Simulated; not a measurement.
A series of calculations on Mg₆Zn₂O₇

### Relaxation

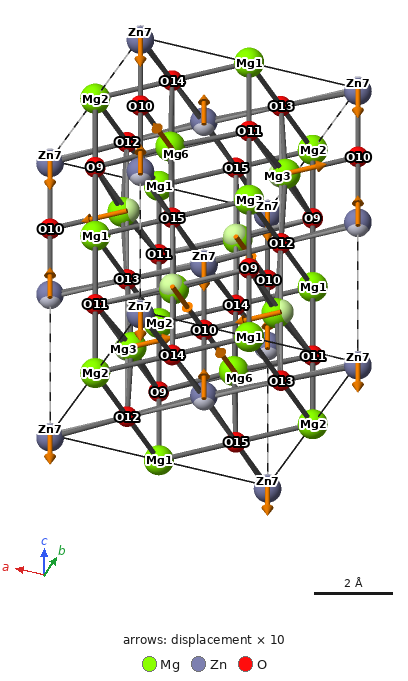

A relaxation of a defect cell of composition Mg$_{6}$Zn$_{2}$O$_{7}$ (cell charge +2). The starting structure is drawn faded, the final one solid; orange arrows show the displacements, magnified 10 times.

The picture is a ball-and-stick view of the conventional cell (2 times the calculation's cell), seen from a free direction. Lengths and directions refer to the drawn axes.

Case: O vacancy after atom 9 has jumped, atoms relaxed.

Method: DFT PBE, scalar-relativistic, plane waves, PAW. (plane-wave cutoff 420 eV; k-point mesh 4 × 4 × 4; occupations gaussian; smearing width 0.05 eV; no spin polarisation; atoms relaxed in a fixed cell; force threshold 0.02 eV/Å; at most 50 steps)

### Atoms of which element are displaced furthest, and by how much?

Magnesium: up to 0.13 Å, against 0.09 Å for zinc.

### What happened in the run?

Over 4 geometry steps the energy falls by 0.829 eV per cell of the calculation. Largest force component: 2.3 eV/Å at the start, 0.00022 eV/Å at the end. The largest moves, 0.13 Å, are those of Mg atoms. By element the largest moves are Mg 0.13 Å, Zn 0.09 Å. O stays in place. The cell doesn't change. Among the contacts that change: Mg–O 2.138 → 2.010 Å, O–Zn 2.138 → 2.044 Å. Bond angles that change, for instance: O–Mg–O 180.0° → 173.2°, Mg–O–Mg 90.0° → 96.8°, Mg–O–Mg 90.0° → 83.2°.

Limits of the set-up: the periodic images lie only 6.0 Å apart, so the values are limited by the cell's size; the cell is charged, on a uniform background, and energies carry no finite-size correction.

### Relaxation

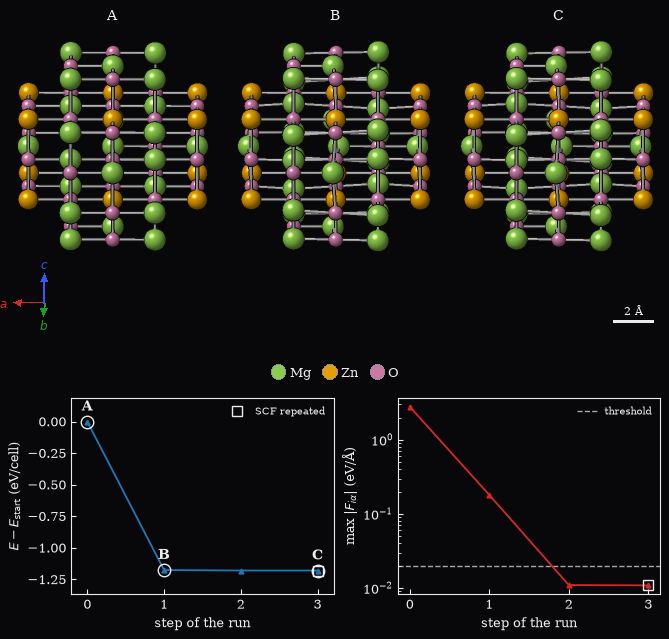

Frames of a relaxation of a defect cell of composition Mg6Zn2O7 (cell charge +2), marked on the history of the run. A ball-and-stick model of the atoms within 5.8 Å of the atom that moves most (axes of the conventional cell (4 times the calculation's cell)), seen from a free direction. Lengths and directions refer to the drawn axes.

Case: O vacancy, atoms relaxed.

Method: DFT PBE, scalar-relativistic, plane waves, PAW.

Input
```yaml
crystal:
  lattice:
    - [-4.2755114024, 4.2755114024, 0.0]
    - [0.0, 4.2755114024, -4.2755114024]
    - [-4.2755114024, 0.0, -4.2755114024]
  atoms:
    - { symbol: Mg, position: [0.5, 0.0, 0.5] }
    - { symbol: Mg, position: [1.0, 0.5, 0.0] }
    - { symbol: Mg, position: [0.5, 0.5, 0.0] }
    - { symbol: Mg, position: [0.0, 0.0, 0.5] }
    - { symbol: Mg, position: [0.5, 0.0, 0.0] }
    - { symbol: Mg, position: [0.0, 0.5, 0.5] }
    - { symbol: Zn, position: [0.0, 0.0, 0.0] }
    - { symbol: Zn, position: [0.5, 0.5, 0.5] }
    - { symbol: O, position: [0.25, 0.75, 0.25] }
    - { symbol: O, position: [0.75, 0.25, 0.75] }
    - { symbol: O, position: [0.25, 0.25, 0.25] }
    - { symbol: O, position: [0.25, 0.75, 0.75] }
    - { symbol: O, position: [0.75, 0.25, 0.25] }
    - { symbol: O, position: [0.25, 0.25, 0.75] }
    - { symbol: O, position: [0.75, 0.75, 0.25] }
total_charge: 2
basis:
  ecutwfc: 420
kpoints:
  mp_grid: { grid: [4, 4, 4] }
hamiltonian:
  xc: pbe
scf:
  occupations: { method: gaussian, width: 0.05 }
output:
  forces: true
  stress: true
  eigenvalues: true
  write_density: true
  write_potential: true
  elf: true
  volumetric_format: npy
relax:
  adjacent_minimum: "off"
  f_tol: 0.02
  max_steps: 50
```

Command:
```bash
dft run input.yaml --threads 4 --pin off --max-ram 9216MiB --backend cpu --events-out ev --progress --plain --runs-dir out
```

What happens along the run?

Answer. The largest moves, 0.14 Å, are those of Mg1, Mg2, Mg3, Mg4, Mg5 and Mg6. Mg2 goes along −a. O and Zn stay in place. The cell stays as it was. Among the contacts that change: Mg1–O11 2.138 → 2.002 Å, Mg1–O12 2.138 → 2.142 Å. Among the angles between lasting bonds that change: Mg1–O13–Mg3 90.0° → 82.7°, Mg1–O13–Mg4 90.0° → 97.3°, O9–Mg6–O10 180.0° → 172.7°. Over 2 accepted moves (3 points after the start) the energy falls by 1.180 eV per cell of the calculation. The largest force component goes from 2.8 to 0.011 eV/Å. 1 step only repeated the SCF at the same geometry. The run took 11 s on 4 threads of Arm Neoverse V1 (shared host), peak memory 0.64 GiB. From step 0 to 1: Mg atoms move most (0.14 Å), energy −1.176 eV per cell of the calculation. From step 1 to 3: energy −3.6 meV per cell of the calculation.

```json
{"step": "0", "E − E(0), meV/atom": "0.00", "largest force component, eV/Å": "2.7988", "note": ""}
{"step": "1", "E − E(0), meV/atom": "-78.41", "largest force component, eV/Å": "0.1807", "note": ""}
{"step": "2", "E − E(0), meV/atom": "-78.65", "largest force component, eV/Å": "0.0110", "note": ""}
{"step": "3", "E − E(0), meV/atom": "-78.65", "largest force component, eV/Å": "0.0109", "note": "same geometry, SCF repeated"}
```

Limits of the set-up: the periodic images lie only 6.0 Å apart, so the values are limited by the cell's size; the cell is charged, on a uniform background, and energies carry no finite-size correction.

### Vacancy jump

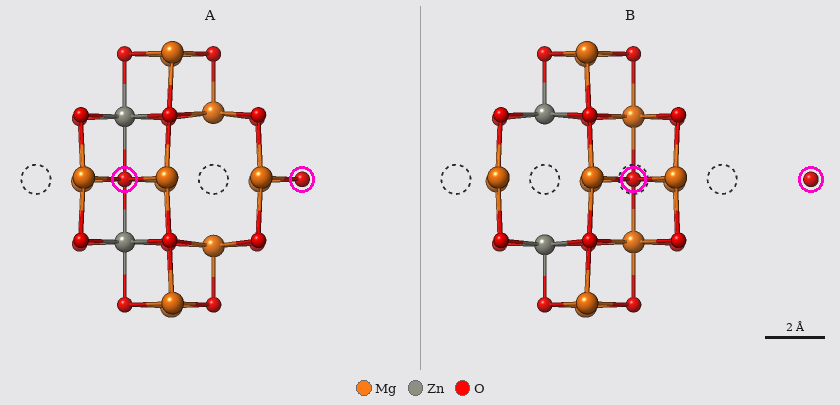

A vacancy jump of oxygen in Mg3ZnO4 (Pm-3m phase), in a cell of charge +2 (on a uniform background) with 15 atoms, whose images lie 6.0 Å apart. One frame is the relaxed vacancy; in the other the neighbouring O atom (ringed) was set half-way along its jump of 3.02 Å and all atoms were relaxed in the symmetry of that start. Dashed circles mark empty sites. Style: ball-and-stick. Shown: the slice 3.8 Å thick through the jump, out to 4.7 Å from its middle, across the jump.

Theory: DFT PBE, scalar-relativistic, plane waves, PAW. (plane-wave cutoff 420 eV; k-point mesh 4 × 4 × 4; occupations gaussian; smearing width 0.05 eV; no spin polarisation; atoms relaxed in a fixed cell; force threshold 0.02 eV/Å).

### Which frame is the half-way one, and how far apart are the two in energy?

Frame B is the half-way start after relaxation. It lies 0.91 eV below the relaxed vacancy. The atom slides 0.50 of the jump length along the path, so the half-way point isn't stationary and this energy isn't the barrier. There it has 6 Mg as nearest neighbours, the closest at 2.14 Å. Both cells are metallic on the mesh.

Limits of the set-up: the periodic images lie only 6.0 Å apart, so the values are limited by the cell's size; the cell is charged, on a uniform background, and energies carry no finite-size correction.
